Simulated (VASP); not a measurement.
## ZnO: a changed input and its effect

System: ZnO (P6₃/mmc, 4 atoms in the cell).
Method of run 1: Kohn-Sham DFT of a periodic cell, PBE, spin-orbit coupling, VASP PAW PBE potentials, recommended, no spin polarisation (VASP 6.6.1).

The structure derives from a Materials Project entry. 

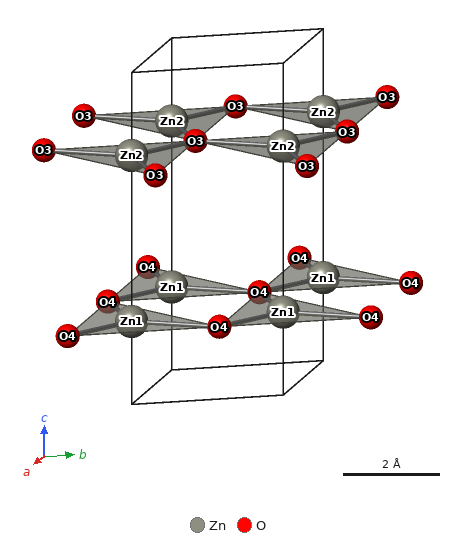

The structure as given in the input (polyhedral view of the cell of the calculation, seen slightly off an axis; polyhedra are completed across the faces of the cell; atoms are numbered from 1 in the order of the input).

### INCAR, run 1
```
PREC = Accurate ; ENCUT = 750
EDIFF = 1E-8 ; ISMEAR = 0
SIGMA = 0.02 ; LREAL = False
LASPH = True ; NELM = 100
ALGO = Normal ; ISIF = 2
LWAVE = False ; LCHARG = False
MAGMOM = 0 0 0 0 0 0 0 0 0 0 0 0 ; LORBIT = 11
LSORBIT = True ; GGA_COMPAT = False
GGA = PE ; NBANDS = 52
```

### KPOINTS, run 1
```
regular mesh
0
Gamma
  10 10 4
```

### POSCAR, run 1
```
ZnO
1.0
    3.2879671587      0.0000000000      0.0000000000
   -1.6439835793      2.8474630862      0.0000000000
    0.0000000000      0.0000000000      7.1304413500
Zn O
2 2
Direct
    0.0000000000      0.0000000000      0.2500000000
    0.0000000000      0.0000000000      0.7500000000
    0.6666666667      0.3333333333      0.7500000000
    0.3333333333      0.6666666667      0.2500000000
```

Command:
```bash
cat potpaw_PBE.64/Zn/POTCAR potpaw_PBE.64/O/POTCAR > POTCAR
mpirun -np 1 vasp_ncl > vasp.out
```

Hardware: 1 thread of AMD EPYC (Zen 3), 128 GiB of memory available, shared host.

### OSZICAR and lines of OUTCAR (run 1)
```
N       E                     dE             d eps       ncg     rms          rms(c)
DAV:   1     0.425999283647E+03    0.42600E+03   -0.20582E+04  4376   0.231E+03
DAV:   2     0.577188276703E+02   -0.36828E+03   -0.33783E+03  4408   0.543E+02
DAV:   3    -0.163256395935E+02   -0.74044E+02   -0.71606E+02  4804   0.208E+02
DAV:   4    -0.210305569824E+02   -0.47049E+01   -0.46666E+01  4960   0.549E+01
DAV:   5    -0.210713877642E+02   -0.40831E-01   -0.40814E-01  4780   0.520E+00    0.158E+01
DAV:   6    -0.167752524371E+02    0.42961E+01   -0.91988E+00  6932   0.738E+01    0.892E+00
DAV:   7    -0.170504465922E+02   -0.27519E+00   -0.39903E+00  4572   0.181E+01    0.561E+00
DAV:   8    -0.170931181341E+02   -0.42672E-01   -0.10701E+00  5804   0.972E+00    0.234E+00
DAV:   9    -0.169794727160E+02    0.11365E+00   -0.29824E-01  5796   0.951E+00    0.396E-01
DAV:  10    -0.169856670116E+02   -0.61943E-02   -0.71854E-02  4496   0.210E+00    0.144E-01
DAV:  11    -0.169862796003E+02   -0.61259E-03   -0.97438E-04  4784   0.372E-01    0.121E-01
DAV:  12    -0.169864448027E+02   -0.16520E-03   -0.33092E-04  5012   0.216E-01    0.214E-02
DAV:  13    -0.169864696538E+02   -0.24851E-04   -0.55942E-05  4964   0.784E-02    0.145E-02
DAV:  14    -0.169864762896E+02   -0.66358E-05   -0.15159E-05  4560   0.859E-02    0.147E-02
DAV:  15    -0.169864738028E+02    0.24868E-05   -0.84085E-06  5952   0.545E-02    0.120E-03
DAV:  16    -0.169864739455E+02   -0.14265E-06   -0.23230E-06  4636   0.116E-02    0.833E-04
DAV:  17    -0.169864739202E+02    0.25244E-07   -0.36075E-08  4244   0.219E-03    0.654E-04
DAV:  18    -0.169864739379E+02   -0.17688E-07   -0.44091E-09  2792   0.186E-03    0.260E-04
DAV:  19    -0.169864739371E+02    0.79490E-09   -0.36587E-09  2404   0.388E-04
   1 F= -.16986474E+02 E0= -.16986474E+02  d E =-.252770E-18  mag=     0.0000    -0.0000    -0.0000
[... from OUTCAR:]
  free energy    TOTEN  =       -16.98647394 eV
  energy without entropy =      -16.98647394  energy(sigma->0) =      -16.98647394
 E-fermi :  -0.6109     XC(G=0):  -8.9271     alpha+bet : -5.6351
  free  energy   TOTEN  =       -16.9864739371 eV
  energy  without entropy=      -16.9864739371  energy(sigma->0) =      -16.98647394
```

The input of run 2 differs as follows (lines with − go, lines with + come):
```diff
-PREC = Accurate ; ENCUT = 750
-EDIFF = 1E-8 ; ISMEAR = 0
+PREC = Accurate ; ENCUT = 350
+EDIFF = 1E-5 ; ISMEAR = 0
-  10 10 4
+  7 7 3
```

What does this change do to the results?

The free energy of run 2 is 14.8 meV per atom lower, the joint effect of these numerical settings. The pressure goes from −0.02 to −9.31 GPa. The lower cutoff gives the lower pressure, as an incomplete plane-wave basis does (Pulay stress). The SCF takes 14 iterations against 19. The irreducible k-points go from 42 to 16. The plane waves at Γ go from 6290.0 to 2010.0. On the same kind of shared host run 2 took about 0.12 times as long.

### OSZICAR and lines of OUTCAR (run 2)
```
N       E                     dE             d eps       ncg     rms          rms(c)
DAV:   1     0.311530457167E+03    0.31153E+03   -0.13286E+04  1664   0.139E+03
DAV:   2     0.295588497715E+02   -0.28197E+03   -0.25924E+03  1744   0.368E+02
DAV:   3    -0.189985003105E+02   -0.48557E+02   -0.47554E+02  1880   0.154E+02
DAV:   4    -0.208682217144E+02   -0.18697E+01   -0.18620E+01  1860   0.332E+01
DAV:   5    -0.208803031385E+02   -0.12081E-01   -0.12079E-01  1860   0.274E+00    0.156E+01
DAV:   6    -0.168647935523E+02    0.40155E+01   -0.78688E+00  2608   0.691E+01    0.893E+00
DAV:   7    -0.171113279792E+02   -0.24653E+00   -0.35949E+00  1744   0.157E+01    0.553E+00
DAV:   8    -0.171435242804E+02   -0.32196E-01   -0.95806E-01  2232   0.904E+00    0.220E+00
DAV:   9    -0.170389062827E+02    0.10462E+00   -0.26669E-01  2252   0.899E+00    0.366E-01
DAV:  10    -0.170447182536E+02   -0.58120E-02   -0.63805E-02  1760   0.193E+00    0.135E-01
DAV:  11    -0.170454089269E+02   -0.69067E-03   -0.86573E-04  1836   0.310E-01    0.112E-01
DAV:  12    -0.170456111185E+02   -0.20219E-03   -0.32094E-04  1816   0.200E-01    0.213E-02
DAV:  13    -0.170456296205E+02   -0.18502E-04   -0.45672E-05  1828   0.612E-02    0.143E-02
DAV:  14    -0.170456344281E+02   -0.48076E-05   -0.11434E-05  1348   0.710E-02
   1 F= -.17045634E+02 E0= -.17045634E+02  d E =-.162575E-36  mag=     0.0000    -0.0000    -0.0000
[... from OUTCAR:]
  free energy    TOTEN  =       -17.04563443 eV
  energy without entropy =      -17.04563443  energy(sigma->0) =      -17.04563443
 E-fermi :  -0.5390     XC(G=0):  -8.9242     alpha+bet : -5.6351
  free  energy   TOTEN  =       -17.0456344281 eV
  energy  without entropy=      -17.0456344281  energy(sigma->0) =      -17.04563443
```

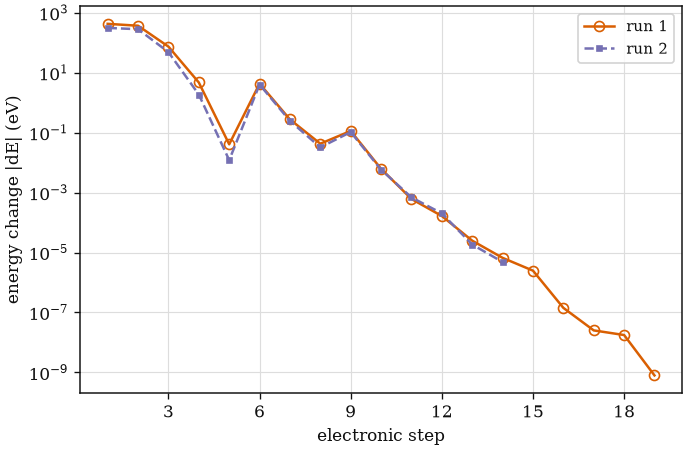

Convergence of the two runs: energy change |dE| against the electronic step. Run 1 takes 19 steps in all, and run 2 takes 14.

### The two runs side by side

```csv
quantity,run 1,run 2
outcome,converged,converged
free energy per atom (eV),−4.2466,−4.2614
gap on the mesh (eV),0.79,0.76
pressure (GPa),−0.02,−9.31
largest force (eV/Å),0.000,0.000
SCF iterations,19,14
irreducible k-points,42,16
net moment of the cell (μB),0.00,0.00
plane waves at Γ,6290,2010
```

For run 2: The settings depart from the standard set-up of this series, which can bear on the numbers.

Time and hardware: of two timed runs behind this (PBE single point with spin-orbit coupling; inputs of 4 atoms), the shorter needed 84 s of wall time and the longer 11 min, on one MPI rank of AMD EPYC 7R43 (Zen 3). The machines were shared with other jobs.
